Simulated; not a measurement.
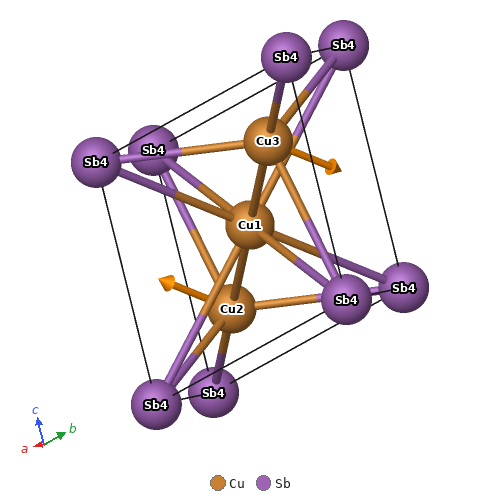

The system is Cu₃Sb (Fm-3m, No. 225; 4 atoms in the cell); the picture shows the reference structure; orange arrows give the pattern of the mode. 
- The energy is mapped over a normal mode and a strain (zone-centre modes of the 4-atom cell of this scan) (x, y and z along the cube axes).
- The first coordinate is: amplitude of mode 8 (106 cm⁻¹), largest displacement in the unstrained cell; the second: normal strain along y.
- Nothing is relaxed (the pattern is fixed in fractional coordinates).
- The scan uses a 7 × 7 grid; 28 points were computed and 21 follow by symmetry.
- Points are written as (first, second).
- Energies: meV per cell, counted from the lowest grid point.
- Computed with DFT PBEsol, scalar-relativistic, plane waves, PAW. Settings: cutoff 520 eV, k-mesh 12×12×12, gaussian smearing 0.15 eV, no spin polarisation.

Its coordinates:

```
CELL_PARAMETERS angstrom
0.00000 3.06632 3.06632
3.06632 0.00000 3.06632
3.06632 3.06632 0.00000
ATOMIC_POSITIONS crystal
Cu 0.50000 0.50000 0.50000
Cu 0.25000 0.25000 0.25000
Cu 0.75000 0.75000 0.75000
Sb 0.00000 0.00000 0.00000
```

The input of one point:

```yaml
crystal:
  lattice:
    - [0.0, 3.0663241523, 3.0663241523]
    - [3.0663241523, 0.0, 3.0663241523]
    - [3.0663241523, 3.0663241523, 0.0]
  atoms:
    - { symbol: Cu, position: [0.5, 0.5, 0.5] }
    - { symbol: Cu, position: [0.25, 0.25, 0.25] }
    - { symbol: Cu, position: [0.75, 0.75, 0.75] }
    - { symbol: Sb, position: [0.0, 0.0, 0.0] }
basis:
  ecutwfc: 520.0
kpoints:
  mp_grid: { grid: [12, 12, 12] }
hamiltonian:
  xc: pbesol
scf:
  occupations: { method: gaussian, width: 0.15 }
output:
  forces: true
  stress: true
  eigenvalues: true
```

Range: amplitude of mode 8 (106 cm⁻¹), largest displacement in the unstrained cell from −0.239 to 0.239 Å; normal strain along y from −7.00 to 7.00 %.

Question: What will the energy surface look like?

Answer: The lowest grid point is at (0.000 Å, 0.00 %). It is the only kind of minimum in the scanned range. The highest grid point, (−0.239 Å, −7.00 %), lies 381 meV above the lowest.

```csv
"second ↓, first →",−0.239,−0.159,−0.080,0.000,0.080,0.159,0.239
7.00,204,125,84,71,84,125,204
4.67,178,91,46,32,46,91,178
2.33,171,73,23,8,23,73,171
0.00,184,73,17,0,17,73,184
−2.33,221,94,29,9,29,94,221
−4.67,285,136,60,36,60,136,285
−7.00,381,205,114,86,114,205,381
```

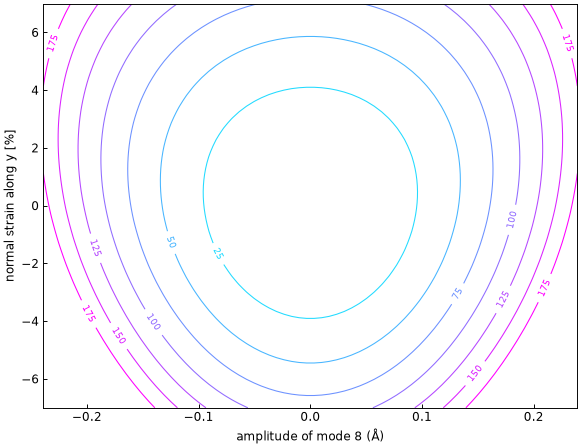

Drawn: contour lines labelled in meV (none above 175). Between grid points the surface is interpolated.

Each point was launched as `dft run input.yaml --threads 2 --pin off --max-ram 4096MiB --backend cpu --events-out ev --progress --plain --runs-dir out`. Time for the 28 points that were run: 10 min on 2 threads of Intel(R) Xeon(R) Platinum 8259CL CPU @ 2.50GHz (Skylake/Cascade Lake), on a shared host.
